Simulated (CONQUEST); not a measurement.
## Energy of HfN along an even scaling of the cell

System: HfN (Fm-3m, 4 atoms in the cell).
Method: Kohn-Sham DFT of a periodic cell, PBE, PseudoDojo NC PBE, no spin polarisation (CONQUEST 1.3).

The 7 runs differ only in the geometry, by an even scaling of the cell at fixed fractional positions. The structure derives from an entry of the Crystallography Open Database.

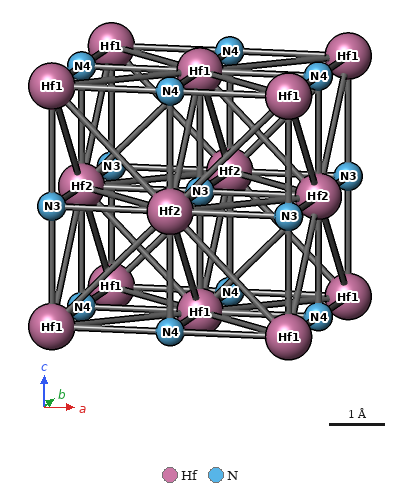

Figure 1. The structure of run 4 (ball-and-stick view of the cell 2 times as large as that of the calculation, set on its symmetry axes, seen slightly off an axis; atoms are numbered from 1 in the order of the input).

### Input of run 4
```
IO.Title HfN
IO.Coordinates coords.dat
IO.FractionalAtomicCoords T
IO.Iprint 2
IO.Iprint_init 1
General.NumberOfSpecies 2
General.PseudopotentialType hamann
AtomMove.TypeOfRun static
AtomMove.FullStress T
Grid.PointsAlongX 36
Grid.PointsAlongY 36
Grid.PointsAlongZ 48
DM.SolutionMethod diagon
Diag.MPMesh T
Diag.GammaCentred T
Diag.MPMeshX 8
Diag.MPMeshY 8
Diag.MPMeshZ 6
Diag.kT 0.00183747
minE.SCTolerance 1e-6
SC.MaxIters 100
IO.AtomChargeOutput T
%block ChemicalSpeciesLabel
1 178.490 Hf
2 14.010 N
%endblock
```

Command:
```bash
OMP_NUM_THREADS=1 Conquest
```

Lattice vectors (Å) and fractional positions of run 4:
```
   3.190466    0.000000    0.000000
   0.000000    3.190466    0.000000
   0.000000    0.000000    4.512000
Hf  0.000000  0.000000  0.000000
Hf  0.500000  0.500000  0.500000
N   0.000000  0.000000  0.500000
N   0.500000  0.500000  0.000000
```

Run 6 has the same physical settings and fractional positions; its lattice vectors (Å) are:
```
   3.232450    0.000000    0.000000
   0.000000    3.232450    0.000000
   0.000000    0.000000    4.571375
```

### Results, with one run withheld

```tsv
run	volume per atom (Å³)	free energy per atom, from the lowest run given (meV)	pressure (GPa)
1	10.793	74.89	28.18
2	11.023	39.89	20.56
3	11.252	16.37	12.36
4	11.482	3.51	5.05
5	11.712	0.00	−0.07
6	11.941	?	?
7	12.171	14.58	−10.25
```

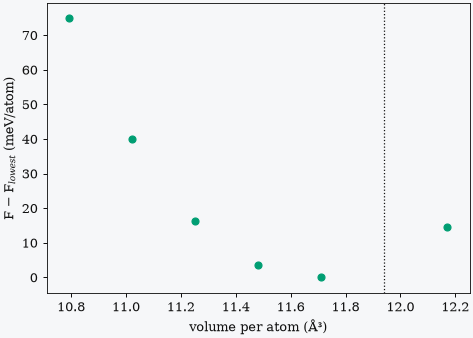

Figure 2. Free energy per atom of the runs given; the dotted line marks run 6.

What should run 6 give?

A cubic polynomial in V^(−2/3) (the Birch–Murnaghan form), fitted to the 6 runs given, misses them by at most 0.21 meV per atom. With x = V^(−2/3) − 0.19753 Å⁻², it reads F = 7.5947 + 4440.1 x + 6.4839e+05 x² + 3.7437e+06 x³ (meV per atom). At run 6 it gives 3.84 meV per atom, and the run itself gives 3.62. The slope of the fit gives a pressure −dF/dV of −5.26 GPa there, and the run prints −4.99 GPa. The two needn't agree exactly: the fit is approximate, and the printed stress carries an error of its own. The fit has its minimum at 11.703 Å³ per atom, where V d²F/dV² gives 279 GPa: the bulk modulus at this level, since symmetry fixes the shape and the positions.

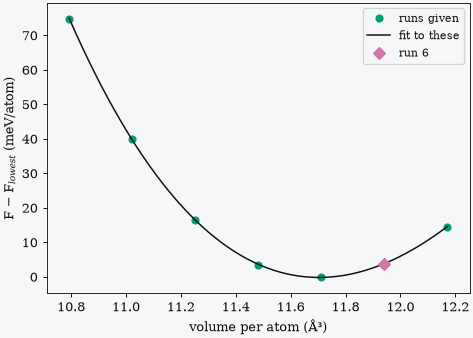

Figure 3. The fit and the withheld run.

### Some lines of the output (run 6)
```
[...]
          DFT Total Energy                 :      -133.562997024222227 Ha
          Free Energy (E-TS)               :      -133.701416612445456 Ha
          DFT Total Energy                 :      -133.698862045340604 Ha
          Free Energy (E-TS)               :      -133.701409883255138 Ha
          DFT Total Energy                 :      -133.698723635332215 Ha
          Free Energy (E-TS)               :      -133.700840758982224 Ha
          DFT Total Energy                 :      -133.700212304440697 Ha
          Free Energy (E-TS)               :      -133.700841053802435 Ha
          DFT Total Energy                 :      -133.700212823852553 Ha
          Free Energy (E-TS)               :      -133.700841149813442 Ha
          DFT Total Energy                 :      -133.700213075585879 Ha
      | Free Energy as E-TS      =      -133.700841149813442 Ha
      |* DFT total energy        =      -133.700213075585879 Ha
    force: Average pressure:     -4.99137933 GPa
```

Notes: Points of doubt noted for this run: small atomic basis. Spin–orbit coupling is left out, which matters for Hf. With a small basis of atomic orbitals these values can differ much from converged plane-wave results.

Cost: 7 timed runs behind this (PBE equation of state) took 37 to 45 s of wall time each (median 40 s), on one thread of Intel Xeon Platinum 8488C (Sapphire Rapids). The hosts were shared, so the times are rough.
